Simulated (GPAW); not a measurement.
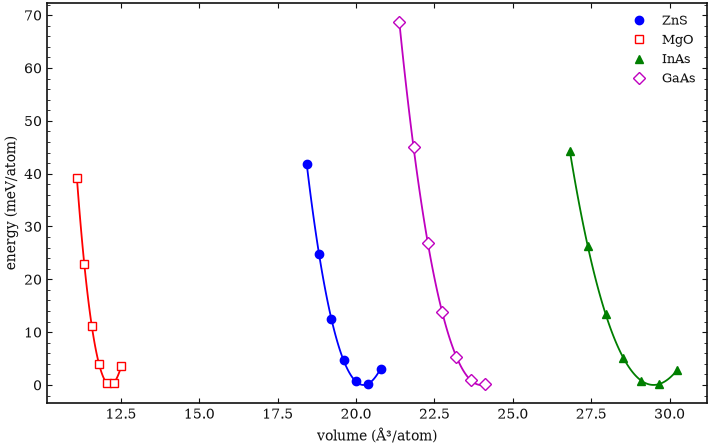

Method: PAW DFT in plane waves, on a grid or in atomic orbitals, no spin polarisation; energies at scaled volumes of the given cell, shape and fractions fixed, counted from the fit's minimum, third-order Birch-Murnaghan fit (GPAW 26.7.0). Level: PBE.

occupations Fermi–Dirac; smearing width 0.05 eV; potentials GPAW PAW data sets (gpaw data 1.2.1).

Caption: Energy against volume, with one curve for each compound, for GaAs, InAs, MgO and ZnS (all in space group P6_3mc (No. 186)).

Settings that differ: ZnS: k mesh 6×6×3; MgO: wave cutoff 800 eV, k mesh 9×9×6; InAs: wave cutoff 600 eV, k mesh 7×7×4; GaAs: wave cutoff 600 eV, k mesh 8×8×4.

The fitted equilibrium volumes, smallest first, are MgO 12.156, ZnS 20.238, GaAs 23.988, InAs 29.487 Å³/atom. The fitted bulk moduli, smallest first, are InAs 49.1, GaAs 62.0, ZnS 70.8, MgO 116.3 GPa.

Keep in mind: grid eggbox errors (ZnS); the atomic fractions, and in a volume scan the shape, are frozen while scaling, which makes layered, chain and framework solids too stiff.

Timing: 4 timed runs behind this (PBE equation of state; inputs of 4 atoms) took 4 to 11 min of wall time each, on one thread of Arm Neoverse V1 or Arm Neoverse V2. The hosts were shared with other jobs, which can slow a run.
